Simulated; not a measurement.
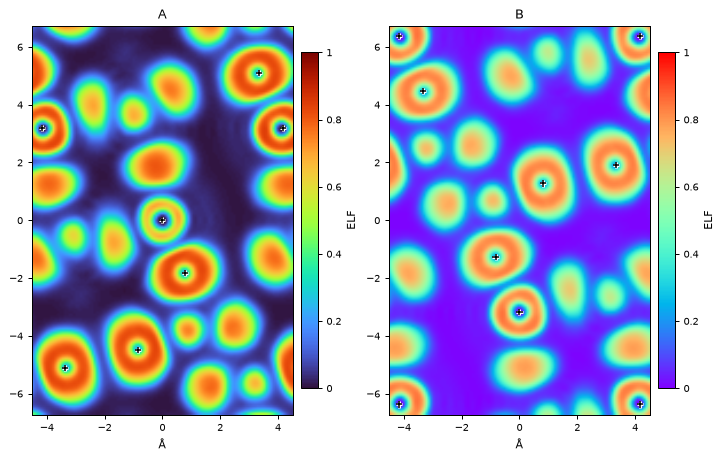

The ELF of 2 systems, each on a plane through atoms (crosses mark nuclei in the plane).

All numbers below come from DFT PBE, scalar-relativistic, plane waves, PAW.

System 1: ZrO₂, the (011) plane of the calculation cell. Space group I4₁/amd; a cell that goes back to a database of computed crystals (as listed there, or changed since), not necessarily the ambient phase.

```cif
data_structure
_symmetry_space_group_name_H-M 'P 1'
_symmetry_Int_Tables_number 1
_cell_length_a 8.3410
_cell_length_b 8.3410
_cell_length_c 8.3410
_cell_angle_alpha 99.664
_cell_angle_beta 114.586
_cell_angle_gamma 114.586
_cell_volume 437.16
loop_
_atom_site_label
_atom_site_type_symbol
_atom_site_fract_x
_atom_site_fract_y
_atom_site_fract_z
_atom_site_occupancy
Zr1 Zr 0.40000 0.60000 0.80000 1
Zr2 Zr 0.20000 0.80000 0.40000 1
Zr3 Zr 0.00000 0.00000 0.00000 1
Zr4 Zr 0.60000 0.40000 0.20000 1
Zr5 Zr 0.80000 0.20000 0.60000 1
Zr6 Zr 0.50000 0.25000 0.75000 1
Zr7 Zr 0.30000 0.45000 0.35000 1
Zr8 Zr 0.10000 0.65000 0.95000 1
Zr9 Zr 0.70000 0.05000 0.15000 1
Zr10 Zr 0.90000 0.85000 0.55000 1
O1 O 0.40000 0.39882 0.59882 1
O2 O 0.20000 0.59882 0.19882 1
O3 O 0.00000 0.79882 0.79882 1
O4 O 0.60000 0.19882 0.99882 1
O5 O 0.80000 0.99882 0.39882 1
O6 O 0.80000 0.40118 0.80118 1
O7 O 0.60000 0.60118 0.40118 1
O8 O 0.40000 0.80118 0.00118 1
O9 O 0.00000 0.20118 0.20118 1
O10 O 0.20000 0.00118 0.60118 1
O11 O 0.50000 0.45118 0.95118 1
O12 O 0.30000 0.65118 0.55118 1
O13 O 0.10000 0.85118 0.15118 1
O14 O 0.70000 0.25118 0.35118 1
O15 O 0.90000 0.05118 0.75118 1
O16 O 0.50000 0.04882 0.54882 1
O17 O 0.30000 0.24882 0.14882 1
O18 O 0.10000 0.44882 0.74882 1
O19 O 0.70000 0.84882 0.94882 1
O20 O 0.90000 0.64882 0.34882 1
```

System 2: Zr₉TiO₂₀ (cell with a defect), the (011) plane of the calculation cell. The program warned that a starting moment wasn't kept; spin-polarised, but the moments vanished.

```
Ti Zr O
1.0
    -2.01560   -6.04680   -5.38020
     6.04680   -2.01560    5.38020
    -6.04680    2.01560    5.38020
Ti Zr O
1 9 20
Direct
  0.39894 0.59970 0.79899
  0.20342 0.80068 0.40542
  0.99356 0.99333 0.99710
  0.59455 0.40166 0.19556
  0.80437 0.20316 0.59806
  0.50032 0.25526 0.74876
  0.29763 0.44806 0.35322
  0.10480 0.64998 0.95068
  0.69312 0.04548 0.14347
  0.89897 0.84969 0.54906
  0.39897 0.40787 0.60719
  0.20252 0.59955 0.20434
  0.00291 0.79859 0.79926
  0.59548 0.20147 0.99535
  0.79498 0.99592 0.39396
  0.80443 0.40337 0.79921
  0.59768 0.59948 0.40280
  0.39894 0.79151 0.99083
  0.99350 0.19439 0.19723
  0.20026 0.00477 0.60013
  0.49611 0.46132 0.94858
  0.30184 0.65211 0.56354
  0.10167 0.84933 0.15145
  0.69624 0.24936 0.34595
  0.89899 0.05017 0.74950
  0.50174 0.05276 0.54943
  0.29621 0.24733 0.14933
  0.11104 0.45014 0.74660
  0.68687 0.83519 0.93739
  0.89899 0.64923 0.34860
```

Question: Which map belongs to which system?

Answer: Panel A is system 2, Zr₉TiO₂₀: the plane holds Ti, Zr and O. Ti–O (1.99 Å): the ELF peaks at about 0.85 in the valence shell of O, 0.6 Å from its nucleus, and is about 0.20 at the midpoint (no shared electron pair shows on this line). Panel B is system 1, ZrO₂: the plane holds Zr and O. Zr–O (2.08 Å): the ELF peaks at about 0.85 in the valence shell of O, 0.6 Å from its nucleus, and drops to about 0.20 between the two atoms: no localised pair shows between them.

Wall times with 30 atoms in the input: PBE single point, 11 s on 4 threads of Arm Neoverse N1; PBE relaxation, 24 s on 4 threads of Intel Xeon 6975P-C (Granite Rapids). Launch command of the longer: `dft run input.yaml --threads 4 --pin off --max-ram 10240MiB --backend cpu --events-out ev --progress --plain --runs-dir out`. The times give a sense of scale, and aren't a controlled comparison. The hosts were shared with other jobs. The program was a development build.
